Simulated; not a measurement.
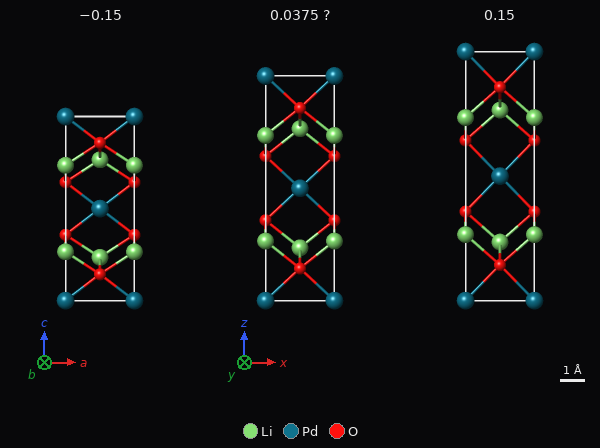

Energy scan for a crystal of Li2PdO2 (Immm), in which the cell is strained along z alone, with the atoms kept at their fractional coordinates. x, y and z are the Cartesian axes of the input. A ball-and-stick model of the conventional cell (2 times the calculation's cell), repeated 1 × 1 × 1 with one cell outlined, seen along the b axis. Lengths and directions refer to the drawn axes.

These are results of DFT LDA, scalar-relativistic, plane waves, PAW, not measurements. Set-up: plane-wave cutoff 420 eV; k-point mesh 12 × 12 × 12; occupations gaussian; smearing width 0.05 eV; no spin polarisation. Energies (free energies at the smearing named) are counted from the cell as listed in its source, which wasn't relaxed.

```csv
strain,ΔE (meV/atom)
−0.1500,271.7
−0.1125,141.6
−0.0750,58.7
0.0000,0.0
0.0375,?
0.0750,44.3
0.1125,94.5
0.1500,159.4
```

Question: One row is withheld. What is its energy?

Answer: A straight line between the two neighbours gives 22.1 meV/atom. A cubic through the four nearest rows (−0.0750, 0.0000, 0.0750, 0.1125) gives, with Lagrange weights, (−0.0500)(58.7) + (0.5000)(0.0) + (0.7500)(44.3) + (−0.2000)(94.5) = 11.4 meV/atom. The calculation gives 11.6 meV/atom, so the cubic is 0.2 meV/atom too low and the straight line 10.5 meV/atom too high, as the curve bends upwards here.

The whole profile:

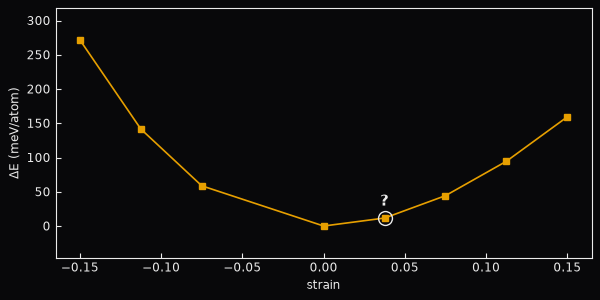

Cost: 8 of the runs behind this (LDA single point; inputs of 5 atoms) needed 8.9 to 15 s of wall time each (median 9.8 s), on one thread (processor not recorded). The program was a development build.
